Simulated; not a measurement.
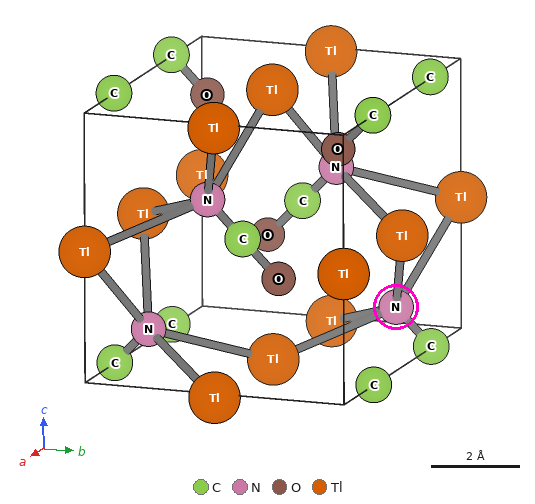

Drawn in the ball-and-stick manner and seen slightly off an axis. One drawn cell (a repeat of the simulation cell) is framed, with atoms on its boundary repeated.

Cell parameters: a = 7.788 Å, b = 6.264 Å, c = 6.324 Å, α = 89.93°, β = 89.49°, γ = 90.06°.

The composition is TlCNO.

What are the neighbours of C?

Each C has one N and one O in a linear arrangement (about 1.2 Å to N, 1.2 Å to O).

What sits at the ringed site, and what is around it?

It is a nitrogen atom, bonded to four Tl and one C (about 3.0 to 3.2 Å to Tl, 1.2 Å to C).

Describe the connectivity.

The bonds build a three-dimensional framework.

The model was built from a structure based on an entry of the Materials Project. The geometry was optimised with DFT PBE+D3(BJ), scalar-relativistic, plane waves, PAW.

The PBE+D3(BJ) cell relaxation behind this (8 atoms in its input) took 52 s of wall time on 2 threads of Arm Neoverse V1, with a peak memory of 0.5 GiB. The host was shared with other jobs. The program was a development build.
